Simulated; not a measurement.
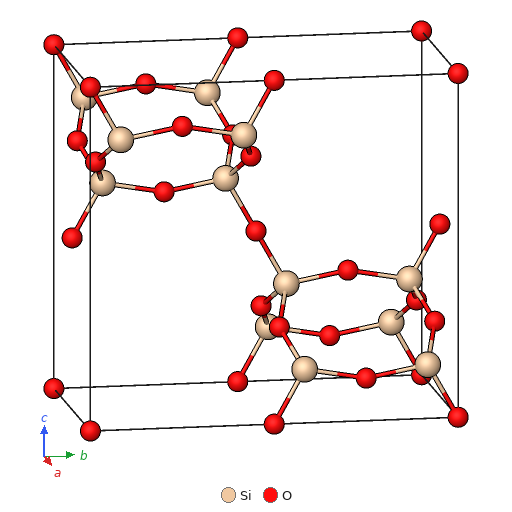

System: SiO₂, space group Imma (No. 74). The picture shows the conventional cell.

Input file:
```
crystal:
  lattice:
    - [-2.6151727316, 4.7211727683, 4.4424151419]
    - [2.6151727316, -4.7211727683, 4.4424151419]
    - [2.6151727316, 4.7211727683, -4.4424151419]
  atoms:
    - { symbol: Si, position: [0.9263385888, 0.8436673121, 0.0826712767] }
    - { symbol: Si, position: [0.7390039646, 0.1563326879, 0.5826712767] }
    - { symbol: Si, position: [0.0736614112, 0.1563326879, 0.9173287233] }
    - { symbol: Si, position: [0.2609960354, 0.8436673121, 0.4173287233] }
    - { symbol: O, position: [0.1260131596, 0.8760131596, 0.25] }
    - { symbol: O, position: [0.8739868404, 0.1239868404, 0.75] }
    - { symbol: O, position: [0.7887281965, 0.5, 0.7887281965] }
    - { symbol: O, position: [0.2112718035, 0.0, 0.7112718035] }
    - { symbol: O, position: [0.2112718035, 0.5, 0.2112718035] }
    - { symbol: O, position: [0.7887281965, 0.0, 0.2887281965] }
    - { symbol: O, position: [0.0, 0.0, 0.0] }
    - { symbol: O, position: [0.5, 0.0, 0.5] }
basis:
  ecutwfc: 420
kpoints:
  mp_grid: { grid: [6, 6, 6] }
hamiltonian:
  xc: lda
scf:
  occupations: { method: fixed }
output:
  eigenvalues: true
phonons:
  method: dfpt
  dielectric: true
  rigid_motions: translations
```

Run as:
```bash
dft run input.yaml --threads 4 --pin off --max-ram 12288MiB --backend cpu --events-out ev --progress --plain --runs-dir out
```

Computed with an electronic-structure code: infrared-active and silent optical phonons at the zone centre of an insulator with atoms at rest in the given cell, intensity summed over the level, zero macroscopic field, imaginary frequencies are negative; PAW. Level: LDA, no spin polarisation.

- wave cutoff: 420 eV
- k mesh: 6×6×6
- occupations: fixed
- pressure: 0 GPa

Predict the infrared spectrum of the zone-centre phonons.

One mode is imaginary, the softest at 56.4i cm⁻¹, so the structure is dynamically unstable. The strongest infrared line is at 1097.1 cm⁻¹, followed by 1123.5 (93 % of it), 1121.3 (89 % of it) and 412.2 (27 % of it).

| frequency (cm⁻¹) | infrared ((D/Å)²/amu) |
| --- | --- |
| −56.4 | 0.009 |
| 51.6 | 0 |
| 58.8 | 0 |
| 146.5 | 0 |
| 218.6 | 0.002 |
| 266.4 | 0.212 |
| 270.9 | 0.206 |
| 270.9 | 0 |
| 279.1 | 0 |
| 317.3 | 0 |
| 326.6 | 0 |
| 330.8 | 0.182 |
| 369.2 | 0 |
| 385.0 | 9.26 |
| 412.2 | 17.2 |
| 414.4 | 14.3 |
| 424.5 | 0 |
| 441.0 | 0 |
| 613.4 | 7.51 |
| 660.8 | 0 |
| 669.6 | 1.2 |
| 775.4 | 0 |
| 783.5 | 0 |
| 784.1 | 0 |
| 791.1 | 0 |
| 1095.5 | 0 |
| 1097.1 | 64.5 |
| 1109.5 | 0 |
| 1121.3 | 57.3 |
| 1123.5 | 60.1 |
| 1200.5 | 0 |
| 1221.6 | 4.99 |
| 1256.5 | 0.029 |

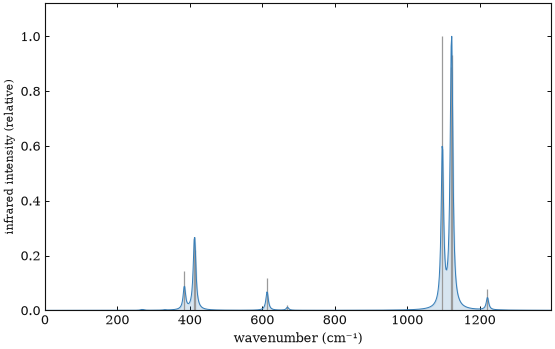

Lines are broadened by Lorentzians of 8 cm⁻¹ full width; the spectrum is scaled to its strongest line. These are zero-field (TO) frequencies; inactive modes don't show. Modes with imaginary frequency are left out of the spectrum.

The LDA phonon run behind this took 19 min (wall time) on 4 threads of Intel Xeon at 2.5 GHz (Skylake/Cascade Lake), with a peak memory of 4.1 GiB. The host was shared with other jobs. The program was a development build.
